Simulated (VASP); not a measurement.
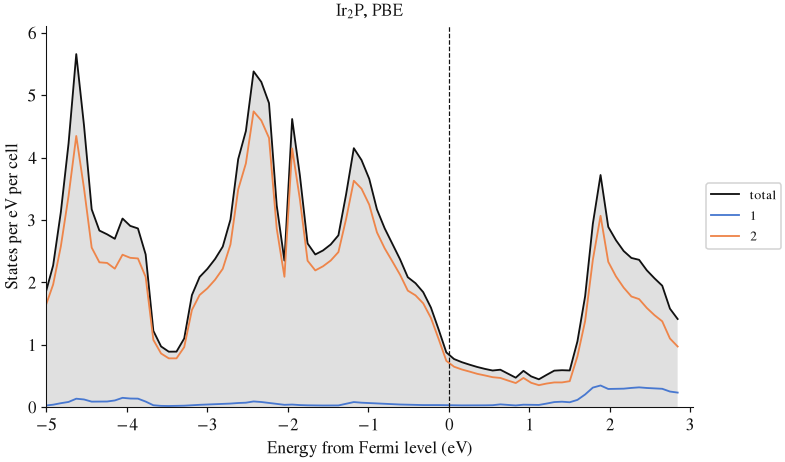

Density of states. Energies are counted from the Fermi level. The partial curves are projected inside the PAW spheres; the rest of the total lies in parts that aren't drawn and between the spheres.

System: antifluorite-type Ir2P, space group Fm-3m (No. 225), 3 atoms in the primitive cell; cubic a = 5.535 Å.

VASP; PBE, VASP PAW PBE potentials, release 64 (P, Ir), no spin polarisation, no spin-orbit coupling, 11×11×11 k mesh in the self-consistent step, 520 eV cutoff, Fermi-Dirac smearing of 0.05 eV.

Q: Assign each number in the legend. The candidates: Ir, P.

A: 1 is P; 2 is Ir.

Q: What is the density of states at the Fermi level?

A: It is a metal. The density of states is about 0.89 per eV and cell at the Fermi level (mean within 0.1 eV) and changes fast nearby: within 0.3 eV it runs from 0.66 to 1.8 per eV and cell.

The density of states was taken on a 17×17×17 mesh with the tetrahedron method. Spin-orbit coupling is left out, which matters for Ir.

Run time: the VASP run behind this (3 atoms in its input) took 73 s of wall time on one MPI rank of AMD EPYC 9R45 (Zen 5). Command: `mpirun -np 1 vasp_std > vasp.out`. The host was shared with other jobs.
